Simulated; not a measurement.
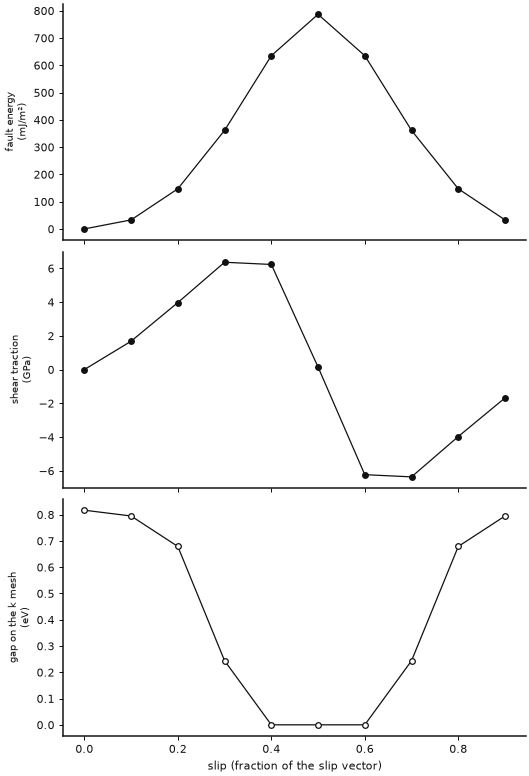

Plotted: fault energy, shear traction and gap on the k mesh against slip for InSe, space group C2/m (No. 12).

The given structure:
```
CELL_PARAMETERS angstrom
1.60512 0.00000 -4.27209
0.00000 4.11055 0.00000
10.14473 0.00000 4.26150
ATOMIC_POSITIONS crystal
In 0.85675 0.00000 0.38580
In 0.35675 0.50000 0.88580
In 0.14325 0.00000 0.61420
In 0.64325 0.50000 0.11420
Se 0.01723 0.00000 0.15472
Se 0.51723 0.50000 0.65472
Se 0.98277 0.00000 0.84528
Se 0.48277 0.50000 0.34528
```

Calculation: rigid slide of a crystal across a plane by tilting cell vector c, one fault a cell, unrelaxed, by plane-wave density functional theory with PAW datasets, free energies less that of the undisturbed cell; scalar-relativistic. Level: PBEsol, no spin polarisation.

- wave cutoff: 420 eV
- k mesh: 6×7×3
- occupations: Gaussian
- smearing width: 0.05 eV
- k shift: (0, 0, 0) (mesh steps)
- start: relaxed
- height of the cut: 0 (fraction of cell vector c)
- slip vector: (0, 1) (multiples of cell vectors a and b)

The points at slip 0.6, 0.7, 0.8 and 0.9 follow from computed ones by symmetry.

How high is the barrier to slip, and is there a metastable fault?

The highest fault energy among the points, the barrier to rigid slip along this vector, is 787 mJ/m² at slip 0.5; no local minimum, hence no metastable fault, shows among the points.

How does the shear traction vary with slip?

It goes from 0.00 GPa at slip 0.0 to −1.68 GPa at 0.9, not monotonically, with a high of 6.36 GPa at 0.3 and a low of −6.36 GPa at 0.7.

Keep in mind: gap closes along the scan on a mesh chosen for the insulator; odd k mesh can miss points on the zone edge.

Cost: 6 of the runs behind this (PBEsol single point; inputs of 8 atoms) needed 19 to 44 s of wall time each (median 32 s), on 2 threads of Arm Neoverse V1. Launch command: `dft run input.yaml --threads 2 --pin off --max-ram 5120MiB --backend cpu --events-out ev --progress --plain --runs-dir out`. The hosts were shared, and the program was a development build.
